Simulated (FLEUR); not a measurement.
# KCoF3 (Pm-3m) in FLEUR: single point with PBE

Aim: the single point of KCoF3 with PBE.

Everything below comes from runs of FLEUR MaX-R8.1 (later development tree). Logs are shortened: lines on timing, memory, paths and dates and some standing lists are left out, and cuts for length are marked.

## 1. The crystal as given

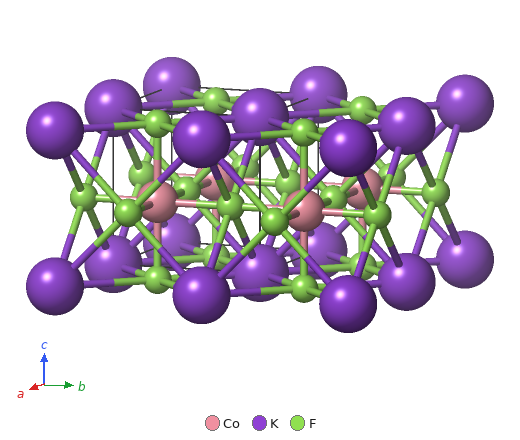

The structure, seen slightly off an axis (cobalt pink, potassium purple, fluorine green).

## 2. Single point, PBE, collinear spin, ferromagnetic start

The input, inp.xml:

```xml
<?xml version="1.0" encoding="UTF-8" standalone="no"?>
<fleurInput fleurInputVersion="0.39">
   <comment>
      KCoF3                                                                                               
   </comment>
   <calculationSetup>
      <cutoffs Kmax="5.0" Gmax="15.5" GmaxXC="15.5" numbands="0"/>
      <scfLoop itmax="60" minDistance="0.00001" maxIterBroyd="15" imix="Anderson" alpha="0.05" precondParam="0.0" spinf="2.0" sdNocoIR="T"/>
      <coreElectrons ctail="T" frcor="F" kcrel="0" coretail_lmax="0"/>
      <xcFunctional name="pbe" relativisticCorrections="F"/>
      <magnetism jspins="2"/>
      <soc l_soc="F" theta="0.0" phi="0.0" spav="F"/>
      <expertModes spex="0" secvar="F"/>
      <geometryOptimization l_f="T" forcealpha="1.0" forcemix="BFGS" epsdisp="0.0005" epsforce="0.0002"/>
      <ldaU l_linMix="F" mixParam="0.05" spinf="1.0"/>
   </calculationSetup>
   <cell>
      <bzIntegration valenceElectrons="47.0" mode="hist" fermiSmearingEnergy="0.00183747">
         <kPointListSelection listName="default-1"/>
         <!-- k-points included here -->
         <xi:include xmlns:xi="http://www.w3.org/2001/XInclude" href="kpts.xml"> </xi:include>
      </bzIntegration>
      <!-- symmetry operations included here -->
      <xi:include xmlns:xi="http://www.w3.org/2001/XInclude" href="sym.xml"> </xi:include>
      <bulkLattice scale="1.0">
         <bravaisMatrix>
            <row-1>    7.6930750532465995     0.0000000000000000     0.0000000000000000</row-1>
            <row-2>    0.0000000000000000     7.6930750532465995     0.0000000000000000</row-2>
            <row-3>    0.0000000000000000     0.0000000000000000     7.6930750532465995</row-3>
         </bravaisMatrix>
      </bulkLattice>
   </cell>
   <atomSpecies>
      <species name="Cobalt (Co3.500" element="Co" atomicNumber="27">
         <mtSphere radius="1.96" gridPoints="669" logIncrement="0.018"/>
[... 31 lines left out ...]
         <atomicCutoffs lmax="8" lnonsphr="8"/>
         <electronConfig flipSpins="F">
            <coreConfig>(1s1/2)</coreConfig>
            <valenceConfig>(2s1/2) (2p1/2) (2p3/2)</valenceConfig>
            <stateOccupation state="(2p1/2)" spinUp="0.833333" spinDown="0.833333"/>
            <stateOccupation state="(2p3/2)" spinUp="1.666667" spinDown="1.666667"/>
         </electronConfig>
         <energyParameters s="2" p="2" d="3" f="4"/>
         <lo type="SCLO" l="0" n="2" eDeriv="2"/>
         <lo type="SCLO" l="1" n="2" eDeriv="2"/>
         <lo type="SCLO" l="2" n="3" eDeriv="2"/>
      </species>
   </atomSpecies>
   <atomGroups>
      <atomGroup species="Cobalt (Co3.500">
         <relPos label="                   1">1.000/2.000 1.000/2.000 1.000/2.000</relPos>
         <force calculate="T" relaxXYZ="TTT"/>
      </atomGroup>
      <atomGroup species="Potassium (K)">
         <relPos label="                   2">.0000000000 .0000000000 .0000000000</relPos>
         <force calculate="T" relaxXYZ="TTT"/>
      </atomGroup>
      <atomGroup species="Fluorine (F)">
         <relPos label="                   3">1.000/2.000 1.000/2.000 .0000000000</relPos>
         <relPos label="                   4">1.000/2.000 .0000000000 1.000/2.000</relPos>
         <relPos label="                   5">.0000000000 1.000/2.000 1.000/2.000</relPos>
         <force calculate="T" relaxXYZ="TTT"/>
      </atomGroup>
   </atomGroups>
   <output dos="F" band="F" slice="F">
      <checks vchk="F" cdinf="F"/>
      <bandDOS minEnergy="-.5*Htr" maxEnergy="0.5*Htr" sigma="0.015" storeEVData="T"/>
      <vacuumDOS vacdos="F" integ="F" star="F" nstars="0" locx1="0.0" locy1="0.0" locx2="0.0" locy2="0.0" nstm="0" tworkf="0.0"/>
      <unfoldingBand unfoldBand="F" supercellX="1" supercellY="1" supercellZ="1"/>
      <plotting iplot="0" polar="F">
         <plot TwoD="T" vec1="  1.0  0.0  0.0" vec2="  0.0  1.0  0.0" vec3="  0.0  0.0  1.0" zero="  0.0  0.0  0.0" file="plot"/>
      </plotting>
      <chargeDensitySlicing numkpt="0" minEigenval="0.0" maxEigenval="0.0" nnne="0" pallst="F"/>
      <specialOutput eonly="F"/>
      <moessbauerParams electricFieldGradient="T" isomerShift="T" coreHyperfine="T" valenceHyperfine="T"/>
      <magneticCircularDichroism mcd="F" energyLo="-10.0" energyUp="0.0"/>
   </output>
  <!-- We include the file relax.xml here to enable relaxations (see documentation) -->
  <xi:include xmlns:xi="http://www.w3.org/2001/XInclude" href="relax.xml"> <xi:fallback/> </xi:include>
</fleurInput>
```

The input, crystal.txt:

```
KCoF3
&input cartesian=F /
4.0710000000  0.0000000000  0.0000000000
0.0000000000  4.0710000000  0.0000000000
0.0000000000  0.0000000000  4.0710000000
1.8897261246
1.0 1.0 1.0

5
27 0.5000000000  0.5000000000  0.5000000000 : 3.500
19 0.0000000000  0.0000000000  0.0000000000
9 0.5000000000  0.5000000000  0.0000000000
9 0.5000000000  0.0000000000  0.5000000000
9 0.0000000000  0.5000000000  0.5000000000

&kpt div1=7 div2=7 div3=7 gamma=T /
```

Potentials or basis: all-electron, FLAPW.

Run with:

```bash
$ inpgen -f crystal.txt -profile fastHighL
$ # inp.xml edited to the form shown
$ fleur_MPI
```

Standard output:

```text
Welcome to FLEUR        (www.flapw.de)
      MaX-Release 8.1          (www.max-centre.eu)

 ========== k-point set info ==========
 Selected k-point list: default-1
 k-point list type: mesh
 7 x 7 x 7
 Number of k points: 20

 ------------Calculation Setup---------------------------
 Number of MPI-tasks      :            1
 Number of PE/node        :            1
 Number of OMP-threads    :            1
 Most efficient MPI parallelization for:
           1           2           4           5          10          20
 Additional eigenvalue parallelization possible
 Number of basis functions:         1149
 Approximate size of matrices (H+S) per k-point:         0.020 GB
 --------------------------------------------------------
 Iteration:     1   Distance:      18.71377376 me/bohr^3
 Iteration:     2   Distance:      16.66368124 me/bohr^3
 Iteration:     3   Distance:       8.61455269 me/bohr^3
 Iteration:     4   Distance:       7.45569268 me/bohr^3
 Iteration:     5   Distance:       4.65923370 me/bohr^3
 Iteration:     6   Distance:       0.66716715 me/bohr^3
 Iteration:     7   Distance:       0.91013012 me/bohr^3
 Iteration:     8   Distance:       0.21653109 me/bohr^3
 Iteration:     9   Distance:       0.11168126 me/bohr^3
 Iteration:    10   Distance:       0.03675645 me/bohr^3
 Iteration:    11   Distance:       0.03629854 me/bohr^3
 Iteration:    12   Distance:       0.00864986 me/bohr^3
 Iteration:    13   Distance:       0.00803642 me/bohr^3
 Iteration:    14   Distance:       0.00122225 me/bohr^3
 Iteration:    15   Distance:       0.00081546 me/bohr^3
 Iteration:    16   Distance:       0.00070537 me/bohr^3
 Iteration:    17   Distance:       0.00026565 me/bohr^3
 Iteration:    18   Distance:       0.00013020 me/bohr^3
 Iteration:    19   Distance:       0.00003594 me/bohr^3
 Iteration:    20   Distance:       0.00000979 me/bohr^3

 ********************************************************************
 Run finished successfully
 Stop message:
   Structural relaxation: Done
 ********************************************************************
```

Run time: 10 min. Hardware: 1 thread of Arm Neoverse V2, shared host; peak memory 0.14 GiB.

Results:

```
Free energy                                           : -62462.0116 eV
Band gap on the k mesh                                : none (metal or under the smearing width)
Net moment                                            : 3.00 μB per cell
Site moments                                          : Co +2.66; K -0.00; F +0.09 μB
Valence electrons inside the program's atomic spheres : Co 14.89; K 7.85; F 5.97 (radii Co 1.96, K 2.66, F 1.5 bohr)
```

Levels at points of the mesh, in eV from the Fermi level:
Spin up:
```tsv
k point	band 22	band 23	band 24	band 25	band 26	band 27	band 28	band 29
(0.00, 0.00, 0.00)	-2.84	-2.66	-2.66	-2.66	2.56	6.39	6.39	8.49
```
Spin down:
```tsv
k point	band 20	band 21	band 22	band 23	band 24	band 25	band 26	band 27
(0.00, 0.00, 0.00)	-4.14	-0.57	-0.57	-0.57	0.92	0.92	2.86	6.40
```

Core levels (eV from the Fermi level):
```
atom                                                   levels
1 Co  1s1/2 -7584.3, 2s1/2 -891.9, 2p1/2 -772.7, 2p3/2 -757.9
 2 K  1s1/2 -3515.8, 2s1/2 -347.3, 2p1/2 -275.9, 2p3/2 -273.1
 3 F                                             1s1/2 -655.1
 4 F                                             1s1/2 -655.1
 5 F                                             1s1/2 -655.1
```

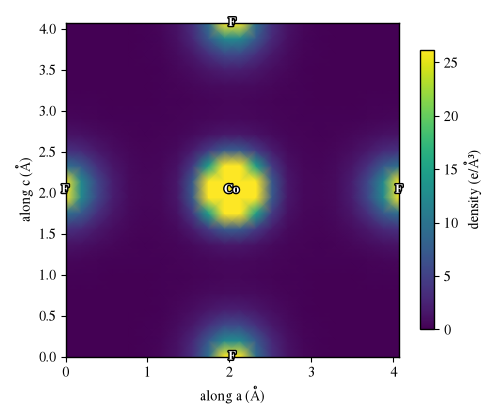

Electron density as the program wrote it (all-electron density) in the ac plane at y = 0.500 (fractional), which holds Co and F.

Caveat: a cell with one magnetic atom can't hold antiferromagnetic order, which such compounds often take; semilocal functionals often make such compounds metallic where correlation or magnetic order opens a gap, which also shifts bond lengths.
